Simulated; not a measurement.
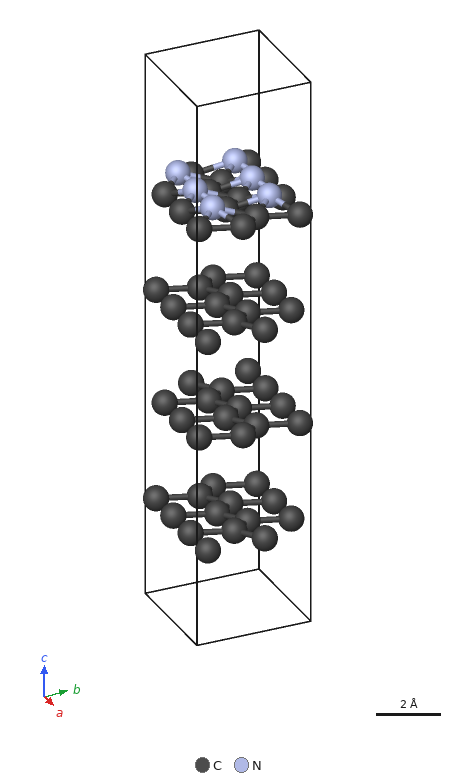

The starting structure (ball-and-stick view of the 3 × 2 repeat of the cell, with the vacuum cut short, seen slightly off an axis). An atom can appear more than once, as a periodic image. Near neighbours in the periodic cell (some may lie outside the picture): C has 3 C at 1.42 Å; C has 3 C at 1.42 Å and 3 N at 1.47 Å; N has 6 C at 1.47 Å.

## Geometry relaxation, with input and output: C8N (part 1 of 3)

The run: geometry relaxation of C8N (slab, 9 atoms in the cell). Method and program: DFT PBE+D3(BJ), scalar-relativistic, plane waves, PAW, no spin polarisation.

The structure derives from a Materials Project entry. The input holds or restrains some coordinates. It belongs to a series of runs on one base structure; here: N put at a hollow C-C site.

Input
```yaml
crystal:
  lattice:
    - [2.4655379958, 0.0, 0.0]
    - [-1.2327689979, 2.1341461202, 0.0]
    - [0.0, 0.0, 29.1985170553]
  atoms:
    - { symbol: C, position: [0.0833101793, 0.1666203587, 0.2911106747] }
    - { symbol: C, position: [0.4166898206, 0.8333796413, 0.2911106747] }
    - { symbol: C, position: [0.5833101794, 0.1666203587, 0.4075389574] }
    - { symbol: C, position: [0.9166898206, 0.8333796413, 0.4075389574] }
    - { symbol: C, position: [0.0833101793, 0.1666203587, 0.5239644132] }
    - { symbol: C, position: [0.4166898206, 0.8333796413, 0.5239644132] }
    - { symbol: C, position: [0.5833101794, 0.1666203587, 0.640392696] }
    - { symbol: C, position: [0.9166898206, 0.8333796413, 0.640392696] }
    - { symbol: "N", position: [0.25, 0.5, 0.6534070556] }
basis:
  ecutwfc: 420
kpoints:
  mp_grid: { grid: [12, 12, 1] }
hamiltonian:
  xc: pbe
  dispersion: d3bj
scf:
  occupations: { method: gaussian, width: 0.1 }
output:
  forces: true
  eigenvalues: true
  write_density: true
  write_potential: true
  elf: true
  volumetric_format: npy
relax:
  adjacent_minimum: "off"
  f_tol: 0.03
  max_steps: 70
  constraints: [{ sites: [0, 1, 2, 3] }]
efield:
  axis: 3
  dipole_correction: true
  ramp_width: 0.04
```

Launch command:
```bash
dft run input.yaml --threads 2 --pin off --max-ram 5120MiB --backend cpu --events-out ev --progress --plain --runs-dir out
```

Log
```
Engine: dft, x86_64-unknown-linux-gnu
Pseudopotentials: kind: paw
Pseudopotential: C, paw, valence charge 4, recommended cutoff 420 eV (normal), C.paw
Pseudopotential: N, paw, valence charge 5, recommended cutoff 420 eV (normal), N.paw
Functional definition: PBE
  parameter kappa = 0.804
  parameter beta = 0.06672455060314922
  exchange = pbe_x(kappa = kappa, mu = beta*pi^2/3)
  correlation = pbe_c(beta = beta)
Crystal: 9 atoms, lattice volume = 153.637 Å³
Basis set: ecut = 420 eV, 2887 PW (Γ), exchange–correlation on 36×36×400 points (8 copies of the dense FFT grid, shifted against one another)
Bands: 28, of which v1, the nominal top of the filled ones, is band 19 counted from 1 (18 counted from 0)
Symmetry: 4 space group operations
Space group: Cmm2 (ITA 35), of the structure as read, at distance tolerance 5.4e-5 Å
k-points: 43 of 144
Non-local potential: C, projectors of the file, l = 0: 2, l = 1: 2, l = 2: 1
Non-local potential: N, projectors of the file, l = 0: 2, l = 1: 2, l = 2: 1
PAW form: soft (Blöchl's): semilocal exchange-correlation on the pseudo side does not see the compensation charge
PAW one-centre angular grid: C, 110 points (default); XC on 64 Gauss nodes
PAW one-centre angular grid: N, 110 points (default); XC on 64 Gauss nodes
Initial density: superposition of atomic densities (neutral atoms: chi_scale 0, normalization atom), corrected by the library's trained network
Initial wavefunctions: pseudopotential atomic-orbital guess
Functional: x = pbe(κ = 0.804, μ = 0.2195149727645171), c = pbe(β = 0.06672455060314922)
SCF iter   1: F=—  HF=-2375.634931 eV  |F-HF|=—  |Δ(HF+E_count)|=         —  Δρ=2.55e-2  dr2=5.16e0  ethr=1.77e-3  p=0.126 e·Å  D=1.48e-1 V/Å  ΔV_dip=-4.32 eV  dr2_dipole=1.90e0  V_vac-E_F(+/−)=1.26/5.57 eV  ⟨swp⟩=9.3  Hψ=7412  notcnv=0  defer=24
efield: sawtooth ramp at fractional position 0.9523 (placed from the atoms, in the widest stretch of the axis that holds none; the zero of the levels goes with the place), width 0.0400; the density the first Hamiltonian is built on has a dipole p = 0.126 e·Å; the dipole correction subtracts the counter field D = 1.48e-1 V/Å, which shifts the + side's vacuum level by -4.32 eV against the − side's; the planar-averaged density in the ramp window peaks in size at 2.7e-5 e/Å³
preconditioner: auto → LDOS  [insulator: Δε(μ)=0.210 eV  Ē_g=14.441 eV  σ=0.100 eV  W_gap=0.72  n_scr=20 (ndim 8)  ℏωp=17.8 eV  f_vac=0.521  D(μ)=0.39/eV (n_scr^D=6)  ε∞_Penn≈2.5  β→1.0]
SCF iter   2: F=—  HF=-2395.620668 eV  |F-HF|=—  |Δ(HF+E_count)|=    2.00e1  Δρ=1.48e-1  dr2=9.60e2  ethr=1.77e-3  p=-0.395 e·Å  D=-4.65e-1 V/Å  ΔV_dip=13.59 eV  dr2_dipole=5.47e2  V_vac-E_F(+/−)=13.02/-0.57 eV  ⟨swp⟩=9.0  Hψ=4849  notcnv=0  defer=141  recentre
SCF iter   3: F=—  HF=-2375.472504 eV  |F-HF|=—  |Δ(HF+E_count)|=    2.01e1  Δρ=2.07e-2  dr2=4.35e0  ethr=1.77e-3  p=0.103 e·Å  D=1.22e-1 V/Å  ΔV_dip=-3.56 eV  dr2_dipole=1.88e0  V_vac-E_F(+/−)=1.98/5.53 eV  ⟨swp⟩=4.1  Hψ=3680  notcnv=0  defer=153
SCF iter   4: F=—  HF=-2375.290473 eV  |F-HF|=—  |Δ(HF+E_count)|=   1.82e-1  Δρ=1.13e-2  dr2=6.53e-1  ethr=1.77e-3  p=0.081 e·Å  D=9.53e-2 V/Å  ΔV_dip=-2.78 eV  dr2_dipole=3.33e-1  V_vac-E_F(+/−)=2.62/5.40 eV  ⟨swp⟩=2.8  Hψ=1881  notcnv=0  defer=146
SCF iter   5: F=—  HF=-2375.260820 eV  |F-HF|=—  |Δ(HF+E_count)|=   2.97e-2  Δρ=3.59e-3  dr2=1.81e-1  ethr=1.77e-3  p=0.007 e·Å  D=8.70e-3 V/Å  ΔV_dip=-0.25 eV  dr2_dipole=7.62e-3  V_vac-E_F(+/−)=3.58/3.83 eV  ⟨swp⟩=2.9  Hψ=1809  notcnv=0  defer=161
SCF iter   6: F=—  HF=-2375.232883 eV  |F-HF|=—  |Δ(HF+E_count)|=   2.79e-2  Δρ=2.40e-3  dr2=9.77e-2  ethr=4.89e-4  p=0.011 e·Å  D=1.30e-2 V/Å  ΔV_dip=-0.38 eV  dr2_dipole=2.99e-2  V_vac-E_F(+/−)=3.76/4.14 eV  ⟨swp⟩=1.8  Hψ=1656  notcnv=0  defer=164
SCF iter   7: F=—  HF=-2375.223167 eV  |F-HF|=—  |Δ(HF+E_count)|=   9.72e-3  Δρ=1.32e-3  dr2=3.04e-2  ethr=2.64e-4  p=0.023 e·Å  D=2.67e-2 V/Å  ΔV_dip=-0.78 eV  dr2_dipole=1.48e-2  V_vac-E_F(+/−)=3.71/4.49 eV  ⟨swp⟩=2.8  Hψ=1459  notcnv=0  defer=159
SCF iter   8: F=—  HF=-2375.220731 eV  |F-HF|=—  |Δ(HF+E_count)|=   2.44e-3  Δρ=7.16e-4  dr2=1.05e-2  ethr=8.23e-5  p=0.020 e·Å  D=2.37e-2 V/Å  ΔV_dip=-0.69 eV  dr2_dipole=6.12e-3  V_vac-E_F(+/−)=3.78/4.47 eV  ⟨swp⟩=1.3  Hψ=1573  notcnv=0  defer=168
SCF iter   9: F=—  HF=-2375.219890 eV  |F-HF|=—  |Δ(HF+E_count)|=   8.41e-4  Δρ=2.80e-4  dr2=4.63e-4  ethr=2.84e-5  p=0.016 e·Å  D=1.84e-2 V/Å  ΔV_dip=-0.54 eV  dr2_dipole=2.60e-4  V_vac-E_F(+/−)=3.82/4.36 eV  ⟨swp⟩=1.3  Hψ=1096  notcnv=0  defer=168
SCF iter  10: F=—  HF=-2375.219932 eV  |F-HF|=—  |Δ(HF+E_count)|=   4.14e-5  Δρ=1.72e-4  dr2=7.29e-4  ethr=1.25e-6  p=0.014 e·Å  D=1.65e-2 V/Å  ΔV_dip=-0.48 eV  dr2_dipole=2.27e-4  V_vac-E_F(+/−)=3.84/4.32 eV  ⟨swp⟩=2.2  Hψ=1423  notcnv=0  defer=165
SCF iter  11: F=—  HF=-2375.219875 eV  |F-HF|=—  |Δ(HF+E_count)|=   5.68e-5  Δρ=6.02e-5  dr2=1.03e-4  ethr=1.25e-6  p=0.014 e·Å  D=1.60e-2 V/Å  ΔV_dip=-0.47 eV  dr2_dipole=7.05e-5  V_vac-E_F(+/−)=3.82/4.29 eV  ⟨swp⟩=1.1  Hψ=1046  notcnv=0  defer=166
SCF iter  12: F=-2375.219861 eV  HF=-2375.219873 eV  |F-HF|=1.21e-5  |Δ(HF+E_count)|=   1.95e-6  Δρ=1.86e-5  dr2=8.59e-6  ethr=6.08e-8  p=0.013 e·Å  D=1.54e-2 V/Å  ΔV_dip=-0.45 eV  dr2_dipole=4.86e-6  V_vac-E_F(+/−)=3.83/4.28 eV  ⟨swp⟩=25.8  Hψ=13456  notcnv=0
SCF 1 converged in 12 iterations: F = -2375.219861 eV  dr2 = 8.59e-6
  greatest PAW one-centre occupation: 0.822 electrons in one spin orbital (limit 2), on the N atom at site 8 (counted from 0), in its partial waves of l = 0
relax step   1: F+E_penalty+E_count = -2375.21986078 eV  Δ(F+E_penalty+E_count) = +0.000e0 eV  max|allowed force component| = 1.567e1 eV/Å  Δτ_max = 0.0000 Å  (12 SCF iters, dr2 threshold 2.25e-5 eV, accepted)
Initial density: handed on by an earlier stage of this run
Initial wavefunctions: those handed on with the density
iter 1 solved again at ethr=3.33e-4 eV; its pass at ethr=3.10e-3 eV (dr2=1.23e-1 eV) is discarded
SCF iter   1: F=—  HF=-2377.260451 eV  |F-HF|=—  |Δ(HF+E_count)|=         —  Δρ=1.30e-2  dr2=1.23e-1  ethr=3.33e-4  p=0.013 e·Å  D=1.54e-2 V/Å  ΔV_dip=-0.45 eV  dr2_dipole=1.23e-2  V_vac-E_F(+/−)=3.88/4.32 eV  ⟨swp⟩=1.2  Hψ=5526  notcnv=0  defer=118
efield: sawtooth ramp at fractional position 0.9523 (handed on by an earlier solve), width 0.0400; the density the first Hamiltonian is built on has a dipole p = 0.013 e·Å; the dipole correction subtracts the counter field D = 1.54e-2 V/Å, which shifts the + side's vacuum level by -0.45 eV against the − side's; the planar-averaged density in the ramp window peaks in size at 1.8e-6 e/Å³
preconditioner: auto → LDOS  [insulator: Δε(μ)=0.165 eV  Ē_g=15.448 eV  σ=0.100 eV  W_gap=0.67  n_scr=20 (ndim 8)  ℏωp=18.0 eV  f_vac=0.520  D(μ)=0.29/eV (n_scr^D=4)  ε∞_Penn≈2.4  β→1.0]
SCF iter   2: F=—  HF=-2377.295784 eV  |F-HF|=—  |Δ(HF+E_count)|=   3.53e-2  Δρ=5.89e-3  dr2=3.19e-1  ethr=3.32e-4  p=-0.049 e·Å  D=-5.78e-2 V/Å  ΔV_dip=1.69 eV  dr2_dipole=1.10e-1  V_vac-E_F(+/−)=5.75/4.06 eV  ⟨swp⟩=3.1  Hψ=2874  notcnv=0  defer=137  recentre
SCF iter   3: F=—  HF=-2377.234938 eV  |F-HF|=—  |Δ(HF+E_count)|=   6.08e-2  Δρ=4.21e-3  dr2=2.47e-2  ethr=3.32e-4  p=-0.001 e·Å  D=-1.50e-3 V/Å  ΔV_dip=0.04 eV  dr2_dipole=1.07e-2  V_vac-E_F(+/−)=4.38/4.34 eV  ⟨swp⟩=2.2  Hψ=2514  notcnv=0  defer=137
SCF iter   4: F=—  HF=-2377.232386 eV  |F-HF|=—  |Δ(HF+E_count)|=   2.55e-3  Δρ=1.22e-3  dr2=6.63e-3  ethr=6.68e-5  p=-0.007 e·Å  D=-8.62e-3 V/Å  ΔV_dip=0.25 eV  dr2_dipole=1.17e-3  V_vac-E_F(+/−)=4.53/4.28 eV  ⟨swp⟩=2.0  Hψ=1846  notcnv=0  defer=139
SCF iter   5: F=—  HF=-2377.231075 eV  |F-HF|=—  |Δ(HF+E_count)|=   1.31e-3  Δρ=3.78e-4  dr2=7.47e-4  ethr=1.79e-5  p=-0.010 e·Å  D=-1.20e-2 V/Å  ΔV_dip=0.35 eV  dr2_dipole=3.82e-4  V_vac-E_F(+/−)=4.63/4.28 eV  ⟨swp⟩=2.0  Hψ=1743  notcnv=0  defer=136
SCF iter   6: F=—  HF=-2377.231097 eV  |F-HF|=—  |Δ(HF+E_count)|=   2.18e-5  Δρ=1.87e-4  dr2=7.63e-4  ethr=2.02e-6  p=-0.011 e·Å  D=-1.25e-2 V/Å  ΔV_dip=0.36 eV  dr2_dipole=3.20e-4  V_vac-E_F(+/−)=4.63/4.26 eV  ⟨swp⟩=1.3  Hψ=1074  notcnv=0  defer=136
SCF iter   7: F=—  HF=-2377.231074 eV  |F-HF|=—  |Δ(HF+E_count)|=   2.32e-5  Δρ=9.84e-5  dr2=2.76e-4  ethr=2.02e-6  p=-0.011 e·Å  D=-1.25e-2 V/Å  ΔV_dip=0.37 eV  dr2_dipole=1.27e-4  V_vac-E_F(+/−)=4.63/4.27 eV  ⟨swp⟩=1.0  Hψ=1145  notcnv=0  defer=136
SCF iter   8: F=-2377.231026 eV  HF=-2377.231063 eV  |F-HF|=3.71e-5  |Δ(HF+E_count)|=   1.08e-5  Δρ=2.87e-5  dr2=2.59e-5  ethr=2.70e-7  p=-0.011 e·Å  D=-1.24e-2 V/Å  ΔV_dip=0.36 eV  dr2_dipole=1.18e-5  V_vac-E_F(+/−)=4.63/4.27 eV  ⟨swp⟩=23.4  Hψ=12879  notcnv=0
SCF 2 converged in 8 iterations: F = -2377.231026 eV  dr2 = 2.59e-5
  greatest PAW one-centre occupation: 0.832 electrons in one spin orbital (limit 2), on the N atom at site 8 (counted from 0), in its partial waves of l = 0
relax step   2: F+E_penalty+E_count = -2377.23102586 eV  Δ(F+E_penalty+E_count) = -2.011e0 eV  max|allowed force component| = 1.437e1 eV/Å  Δτ_max = 0.1051 Å  (8 SCF iters, dr2 threshold 1.00e-4 eV, accepted)
[... from here on the SCF iterations and repeated set-up lines of each step are left out, up to the last step ...]
SCF 3 converged in 9 iterations: F = -2380.858032 eV  dr2 = 1.99e-5
relax step   3: F+E_penalty+E_count = -2380.85803177 eV  Δ(F+E_penalty+E_count) = -3.627e0 eV  max|allowed force component| = 1.091e1 eV/Å  Δτ_max = 0.1959 Å  (9 SCF iters, dr2 threshold 1.00e-4 eV, accepted)
SCF 4 converged in 7 iterations: F = -2383.483798 eV  dr2 = 2.85e-5
relax step   4: F+E_penalty+E_count = -2383.48379801 eV  Δ(F+E_penalty+E_count) = -2.626e0 eV  max|allowed force component| = 7.651e0 eV/Å  Δτ_max = 0.1950 Å  (7 SCF iters, dr2 threshold 1.00e-4 eV, accepted)
SCF 5 converged in 6 iterations: F = -2385.204017 eV  dr2 = 1.79e-5
relax step   5: F+E_penalty+E_count = -2385.20401655 eV  Δ(F+E_penalty+E_count) = -1.720e0 eV  max|allowed force component| = 4.165e0 eV/Å  Δτ_max = 0.1950 Å  (6 SCF iters, dr2 threshold 1.00e-4 eV, accepted)
SCF 6 converged in 7 iterations: F = -2385.990361 eV  dr2 = 8.39e-6
relax step   6: F+E_penalty+E_count = -2385.99036075 eV  Δ(F+E_penalty+E_count) = -7.863e-1 eV  max|allowed force component| = 2.355e0 eV/Å  Δτ_max = 0.1949 Å  (7 SCF iters, dr2 threshold 1.00e-4 eV, accepted)
SCF 7 converged in 6 iterations: F = -2386.465040 eV  dr2 = 4.45e-6
relax step   7: F+E_penalty+E_count = -2386.46504003 eV  Δ(F+E_penalty+E_count) = -4.747e-1 eV  max|allowed force component| = 1.328e0 eV/Å  Δτ_max = 0.1949 Å  (6 SCF iters, dr2 threshold 1.00e-4 eV, accepted)
SCF 8 converged in 7 iterations: F = -2386.743983 eV  dr2 = 4.98e-6
relax step   8: F+E_penalty+E_count = -2386.74398333 eV  Δ(F+E_penalty+E_count) = -2.789e-1 eV  max|allowed force component| = 1.094e0 eV/Å  Δτ_max = 0.1976 Å  (7 SCF iters, dr2 threshold 1.00e-4 eV, accepted)
SCF 9 converged in 7 iterations: F = -2386.958524 eV  dr2 = 6.83e-6
relax step   9: F+E_penalty+E_count = -2386.95852353 eV  Δ(F+E_penalty+E_count) = -2.145e-1 eV  max|allowed force component| = 6.667e-1 eV/Å  Δτ_max = 0.1949 Å  (7 SCF iters, dr2 threshold 1.00e-4 eV, accepted)
SCF 10 converged in 7 iterations: F = -2387.084423 eV  dr2 = 1.35e-5
relax step  10: F+E_penalty+E_count = -2387.08442286 eV  Δ(F+E_penalty+E_count) = -1.259e-1 eV  max|allowed force component| = 4.301e-1 eV/Å  Δτ_max = 0.1949 Å  (7 SCF iters, dr2 threshold 1.00e-4 eV, accepted)
SCF 11 converged in 6 iterations: F = -2387.155200 eV  dr2 = 3.45e-6
relax step  11: F+E_penalty+E_count = -2387.15519982 eV  Δ(F+E_penalty+E_count) = -7.078e-2 eV  max|allowed force component| = 2.232e-1 eV/Å  Δτ_max = 0.1964 Å  (6 SCF iters, dr2 threshold 6.87e-5 eV, accepted)
SCF 12 converged in 7 iterations: F = -2387.191290 eV  dr2 = 3.11e-6
```

Run time: the PBE+D3(BJ) relaxation behind this (9 atoms in its input) took 7.6 min (wall time) on 2 threads of Intel Xeon at 2.5 GHz (Skylake/Cascade Lake), with a peak memory of 0.5 GiB. The host was shared with other jobs. The program was a development build.
